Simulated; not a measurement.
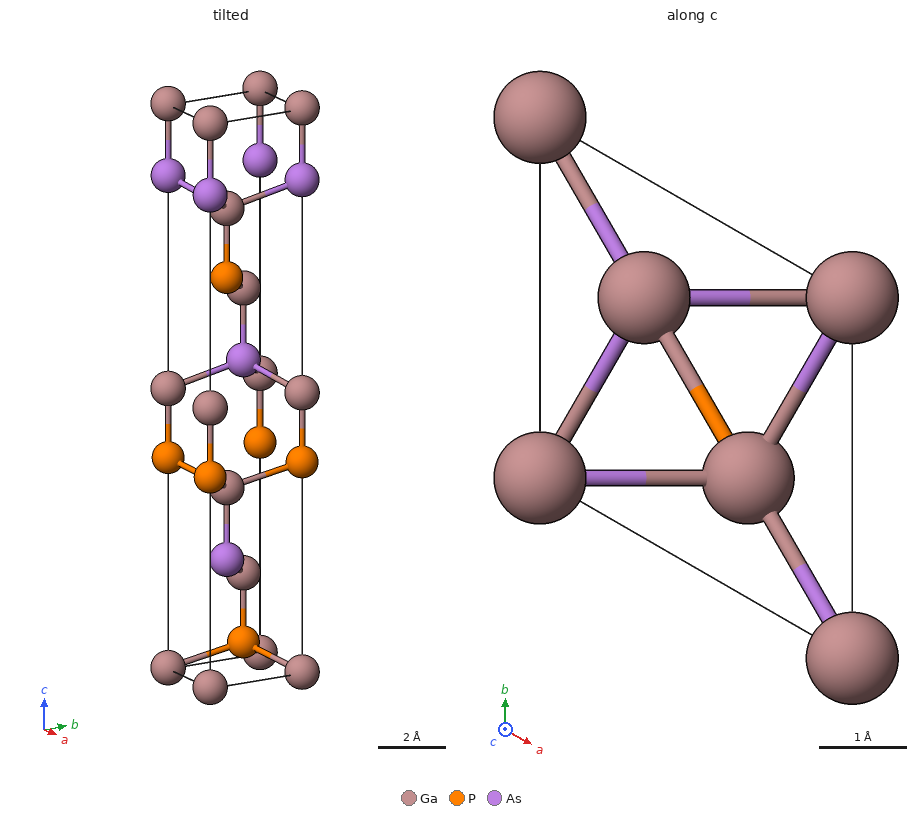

Ball-and-stick representation of a periodic structure, projected slightly off an axis and along the c axis. One conventional unit cell is framed, with atoms on its boundary repeated.

Ga2AsP, space group R3m (No. 160), a = 4.15 Å, b = 4.15 Å, c = 17.27 Å, α = 90.00°, β = 90.00°, γ = 120.00°.

Electronic-structure method: unnamed code, DFT r2SCAN, scalar-relativistic, plane waves, PAW. Parameters: E_cut = 500 eV, k-points about 0.15 Å⁻¹ apart, Gaussian smearing of 0.05 eV, no spin polarisation.

What does the calculation say: metal or gapped?

A semiconductor at this level, with a gap of 0.48 eV on the k-mesh (the true edges may lie between mesh points, so the gap can be somewhat smaller).

Give the pressure and its sign.

The computed pressure is 4.0 GPa (compressed: it would expand). The stress isn't hydrostatic: its largest component is 27.1 GPa in size.

The initial geometry was a structure listed in the Materials Project. The cell was then strained or its atoms displaced on purpose. An electronic-structure calculation with the program was run on it.

At this level of theory the cell isn't at rest (forces up to 2.7 eV/Å), so its distances can differ from those at equilibrium, the more so the softer the solid.

A run of the r2SCAN single point behind this (4 atoms in its input) took 47 s on one thread of Intel Xeon 6975P-C (Granite Rapids), with a peak memory of 0.84 GiB. Launch command: `dft run input.yaml --threads 1 --pin off --max-ram 2560MiB --backend cpu --events-out ev --progress --plain --runs-dir out`. The host was shared, so the time is rough. The program was a development build.
